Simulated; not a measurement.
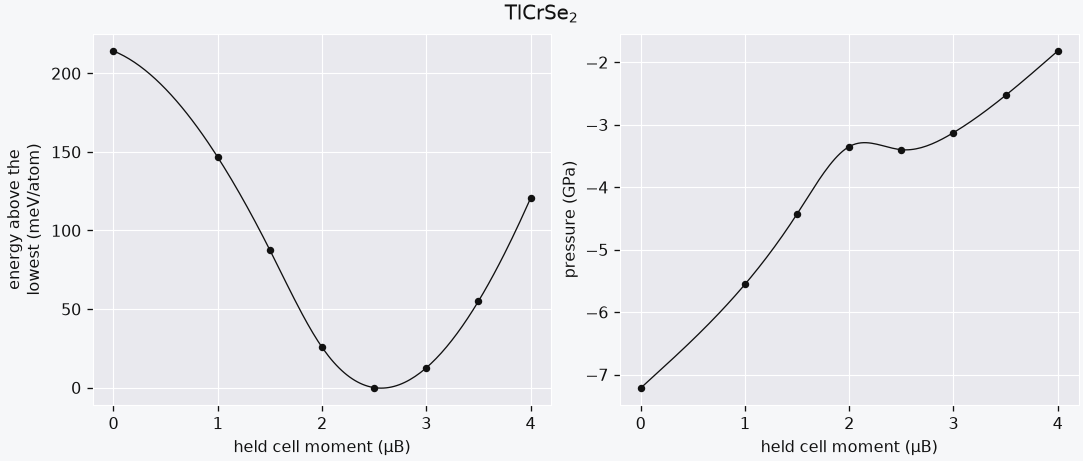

The plot gives the computed energy above the lowest and pressure against held cell moment for TlCrSe₂, space group R-3m (No. 166).

Cell as given: a = 9.453 Å, b = 9.453 Å, c = 9.453 Å, α = 21.89°, β = 21.89°, γ = 21.89°; 4 atoms.

Method: fixed-spin-moment curve at fixed atoms: the total collinear moment of the cell is held, energies count from the lowest point of the curve, pressure is positive in compression; plane-wave DFT of a periodic cell. Level: PBEsol, collinear spin.

- cell charge: 0 e
- exact exchange fraction: 0
- potentials: PAW default
- wave cutoff: 420 eV
- k mesh: 12x12x12
- occupation rule: Gaussian
- occupation width: 0.1 eV

### Where is the energy above the lowest lowest, and are there other minima?

The lowest computed point is at held cell moment 2.5 μB (0 meV/atom), in a single well.

### What does the pressure do across the range?

It goes from −7.218 GPa at held cell moment 0.0 μB to −1.820 GPa at 4.0 μB, not monotonically.

Note: one run started without moments.

The computed values:

```json
{"held cell moment (μB)": "0.0", "energy above the lowest (meV/atom)": "214", "pressure (GPa)": "-7.218"}
{"held cell moment (μB)": "1.0", "energy above the lowest (meV/atom)": "147", "pressure (GPa)": "-5.557"}
{"held cell moment (μB)": "1.5", "energy above the lowest (meV/atom)": "88", "pressure (GPa)": "-4.430"}
{"held cell moment (μB)": "2.0", "energy above the lowest (meV/atom)": "26", "pressure (GPa)": "-3.351"}
{"held cell moment (μB)": "2.5", "energy above the lowest (meV/atom)": "0", "pressure (GPa)": "-3.400"}
{"held cell moment (μB)": "3.0", "energy above the lowest (meV/atom)": "13", "pressure (GPa)": "-3.128"}
{"held cell moment (μB)": "3.5", "energy above the lowest (meV/atom)": "55", "pressure (GPa)": "-2.531"}
{"held cell moment (μB)": "4.0", "energy above the lowest (meV/atom)": "120", "pressure (GPa)": "-1.820"}
```

Cost: 8 timed runs behind this (PBEsol single point; inputs of 4 atoms) needed 45 s to 2.2 min of wall time each (median 96 s), on one thread of Arm Neoverse V2. Launch command: `dft run input.yaml --threads 1 --pin off --max-ram 2560MiB --backend cpu --events-out ev --progress --plain --runs-dir out`. The hosts were shared, so the times are rough. The program was a development build.
